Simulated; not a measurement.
In$_{16}$O$_{25}$ (cell with a defect)

Input

```
crystal:
  lattice:
    - [-5.5752353397, -3.2188636242, 4.9190313808]
    - [5.5752353397, -3.2188636242, 4.9190313808]
    - [0.0, 6.4377272484, 4.9190313808]
  atoms:
    - { symbol: In, position: [0.6427970984, 0.6427970984, 0.6427970984] }
    - { symbol: In, position: [0.1427970984, 0.1427970984, 0.6427970984] }
    - { symbol: In, position: [0.1427970984, 0.6427970984, 0.1427970984] }
    - { symbol: In, position: [0.6427970984, 0.1427970984, 0.1427970984] }
    - { symbol: In, position: [0.8572029016, 0.8572029016, 0.8572029016] }
    - { symbol: In, position: [0.3572029016, 0.3572029016, 0.8572029016] }
    - { symbol: In, position: [0.3572029016, 0.8572029016, 0.3572029016] }
    - { symbol: In, position: [0.8572029016, 0.3572029016, 0.3572029016] }
    - { symbol: In, position: [0.3626128295, 0.3659002387, 0.3509993987] }
    - { symbol: In, position: [0.8572029016, 0.8572029016, 0.3572029016] }
    - { symbol: In, position: [0.8572029016, 0.3572029016, 0.8572029016] }
    - { symbol: In, position: [0.3572029016, 0.8572029016, 0.8572029016] }
    - { symbol: In, position: [0.1427970984, 0.1427970984, 0.1427970984] }
    - { symbol: In, position: [0.6418063688, 0.6391431817, 0.139879601] }
    - { symbol: In, position: [0.6427970984, 0.1427970984, 0.6427970984] }
    - { symbol: In, position: [0.1427970984, 0.6427970984, 0.6427970984] }
    - { symbol: O, position: [0.5965349922, 0.2550053351, 0.3883173668] }
    - { symbol: O, position: [0.1017163992, 0.75, 0.3982836008] }
    - { symbol: O, position: [0.1017163992, 0.25, 0.8982836008] }
    - { symbol: O, position: [0.6017163992, 0.75, 0.8982836008] }
    - { symbol: O, position: [0.25, 0.3982836008, 0.6017163992] }
    - { symbol: O, position: [0.75, 0.8982836008, 0.6017163992] }
    - { symbol: O, position: [0.750535105, 0.400203703, 0.1024709071] }
    - { symbol: O, position: [0.25, 0.8982836008, 0.1017163992] }
    - { symbol: O, position: [0.4048957982, 0.5937961205, 0.245702768] }
    - { symbol: O, position: [0.8982836008, 0.1017163992, 0.25] }
    - { symbol: O, position: [0.8982836008, 0.6017163992, 0.75] }
    - { symbol: O, position: [0.3982836008, 0.1017163992, 0.75] }
    - { symbol: O, position: [0.3982836008, 0.75, 0.6017163992] }
    - { symbol: O, position: [0.8982836008, 0.25, 0.6017163992] }
    - { symbol: O, position: [0.8982836008, 0.75, 0.1017163992] }
    - { symbol: O, position: [0.3940670492, 0.2492007832, 0.1117649885] }
    - { symbol: O, position: [0.6017163992, 0.3982836008, 0.75] }
    - { symbol: O, position: [0.1017163992, 0.8982836008, 0.75] }
    - { symbol: O, position: [0.1017163992, 0.3982836008, 0.25] }
    - { symbol: O, position: [0.6017163992, 0.8982836008, 0.25] }
    - { symbol: O, position: [0.75, 0.6017163992, 0.3982836008] }
    - { symbol: O, position: [0.25, 0.1017163992, 0.3982836008] }
    - { symbol: O, position: [0.25, 0.6017163992, 0.8982836008] }
    - { symbol: O, position: [0.75, 0.1017163992, 0.8982836008] }
    - { symbol: O, position: [0.5502888172, 0.4100172882, 0.2238594134] }
  host:
    lattice:
      - [2.7876176699, 1.6094318121, 4.9190313808]
      - [-2.7876176699, 1.6094318121, 4.9190313808]
      - [0.0, -3.2188636242, 4.9190313808]
    atoms:
      - { symbol: In, position: [0.6427970984, 0.6427970984, 0.6427970984] }
      - { symbol: In, position: [0.8572029016, 0.8572029016, 0.8572029016] }
      - { symbol: In, position: [0.3572029016, 0.3572029016, 0.3572029016] }
      - { symbol: In, position: [0.1427970984, 0.1427970984, 0.1427970984] }
      - { symbol: O, position: [0.0465672017, 0.75, 0.4534327983] }
      - { symbol: O, position: [0.75, 0.4534327983, 0.0465672017] }
      - { symbol: O, position: [0.4534327983, 0.0465672017, 0.75] }
      - { symbol: O, position: [0.9534327983, 0.25, 0.5465672017] }
      - { symbol: O, position: [0.5465672017, 0.9534327983, 0.25] }
      - { symbol: O, position: [0.25, 0.5465672017, 0.9534327983] }
basis:
  ecutwfc: 420
  xc_grid: 2
kpoints:
  mp_grid: { grid: [2, 2, 2], shift: [0.5, 0.5, 0.5] }
hamiltonian:
  xc: pbe
scf:
  occupations: { method: gaussian, width: 0.01 }
output:
  forces: true
  stress: false
  eigenvalues: true
  charged_corrections:
    defect_position: [0.54166667, 0.41666667, 0.20833333]
    epsilon: [[12.976, 0.0, 0.0], [0.0, 12.976, 0.0], [0.0, 0.0, 16.5153]]
  write_density: true
  write_potential: true
  elf: true
  volumetric_format: npy
relax:
  adjacent_minimum: "off"
  f_tol: 0.025
  max_steps: 45
```

Command:

```sh
dft run input.yaml --threads 4 --pin off --max-ram 10240MiB --backend cpu --events-out ev --progress --plain --runs-dir out
```

The fields are those of the run's last geometry, not of the input's.

These are results of DFT PBE, scalar-relativistic, plane waves, PAW, not measurements.

### What can the converged valence pseudo-density and electron localisation function tell about the bonding?

O–O (1.52 Å): ρ is about 1.6 e/Å³ halfway; the ELF peaks at about 0.65 between the atoms.

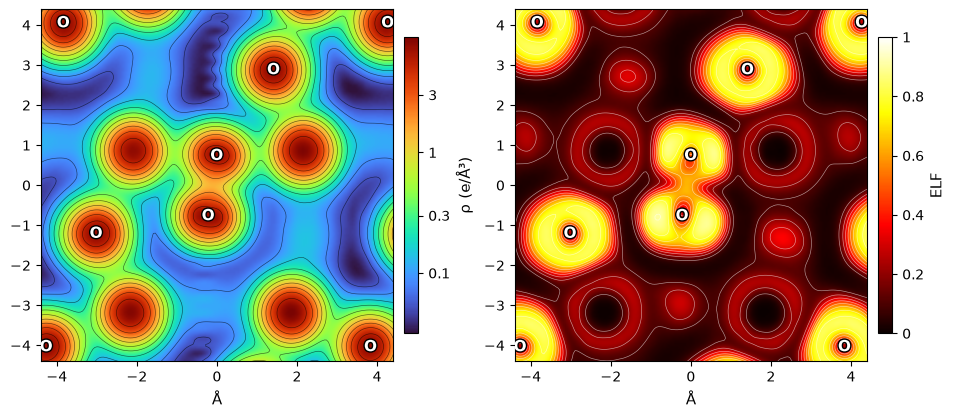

Computed valence pseudo-density and electron localisation function on the (100) plane of the calculation cell, in this order. Atoms just off the plane (In, 0.3 Å away) can leave unmarked features too.

The density is the valence pseudo-density of a PAW calculation; it isn't the true density close to the nuclei.

Run time: the PBE relaxation behind this (41 atoms in its input) took 8.3 min of wall time on 4 threads of Arm Neoverse V1, with a peak memory of 2.4 GiB. The machine was shared, so the time is rough. The program was a development build.
